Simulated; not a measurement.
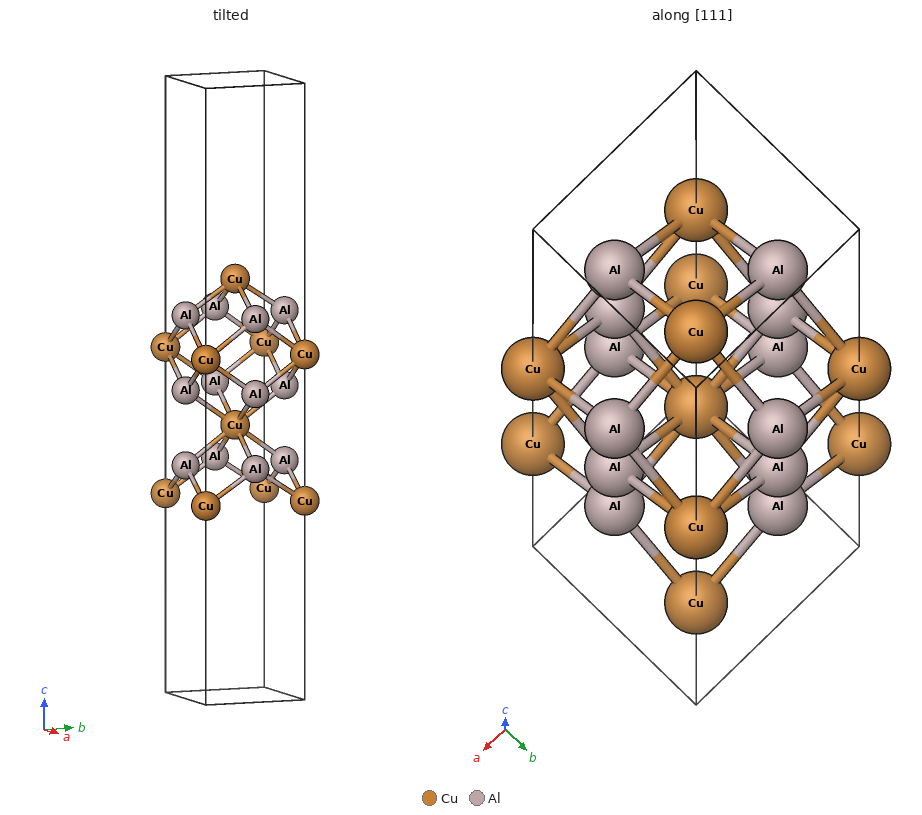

Crystal structure, ball-and-stick style, seen slightly off an axis and along [111]. The simulation cell is outlined; an atom on or near a face, edge or corner is repeated at each equivalent position.

- Its composition is Al3Cu2.
- In the cell are 6 Al, 4 Cu, which makes 2 formula units.
- Al is coordinated by four Cu in a tetrahedral arrangement. Cu takes two kinds of site: two a cell with four Al; two a cell with eight Al in a cubic arrangement.
- The contacts within bonding distance build Al3Cu2 layers parallel to (001).

Provenance: a structure based on an entry of the Materials Project, from which, or from its relaxed cell, a slab was cut. The atoms were relaxed in a fixed cell with DFT r2SCAN, scalar-relativistic, plane waves, PAW.

Run time: the r2SCAN relaxation behind this (10 atoms in its input) took 2.1 min on 2 threads of Intel Xeon Platinum 8488C (Sapphire Rapids), with a peak memory of 1.4 GiB. The host was shared with other jobs. The program was a development build.
